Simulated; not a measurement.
System: AlNi, space group Pm-3m (No. 221).

Starting cell:
```yaml
crystal:
  lattice:
    - [2.88100, 0.00000, 0.00000]
    - [0.00000, 2.88100, 0.00000]
    - [0.00000, 0.00000, 2.88100]
  atoms:
    - { symbol: Al, position: [0.00000, 0.00000, 0.00000] }
    - { symbol: Ni, position: [0.50000, 0.50000, 0.50000] }
```

Method: periodic Kohn-Sham DFT of a crystal at fixed atoms, scaled to the stated factor times the given cell; pressure positive in compression, energy less spherical unpolarised free atoms. Level: PBEsol, collinear spin. The state reached is without moments.

method all-electron LAPW; relativity scalar; k mesh 13×13×13; occupations Fermi–Dirac; smearing width 0.05 eV; basis error target 0.5 (meV/atom); nucleus Gaussian.

V(given) is 11.96 Å³/atom.

Predict the energy less free atoms and pressure against V/V(given). The V/V(given) takes the values 0.96, 0.99, 1.02, 1.06.

The energy less free atoms is −6.6068 eV/atom at V/V(given) 0.96 and −6.5725 eV/atom at 1.06; the lowest computed point is at V/V(given) 0.99 (−6.6088 eV/atom), and no other minimum shows. The pressure falls from 3.7 GPa at V/V(given) 0.96 to −11.5 GPa at 1.06, and changes sign near 0.98.

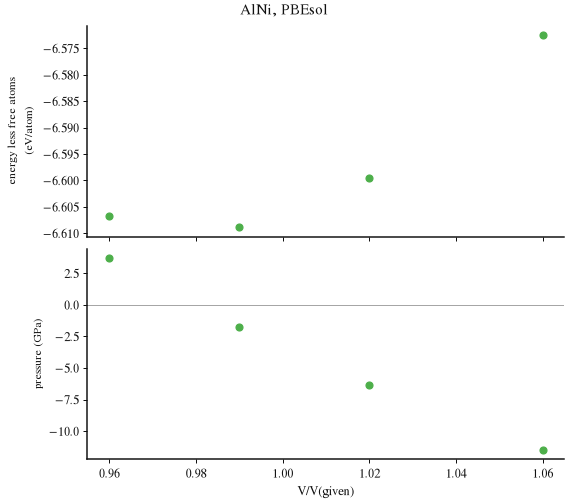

Note: the moment on Ni can depend on the start.

Time and hardware: 4 timed runs behind this (inputs of 2 atoms) took 38 to 40 s of wall time each, on one thread of Arm Neoverse V1. Launch command: `dft run input.yaml --threads 1 --pin off --max-ram 3072MiB --backend cpu --events-out ev --progress --plain --runs-dir out`. The hosts were shared with other jobs. The program was a development build.
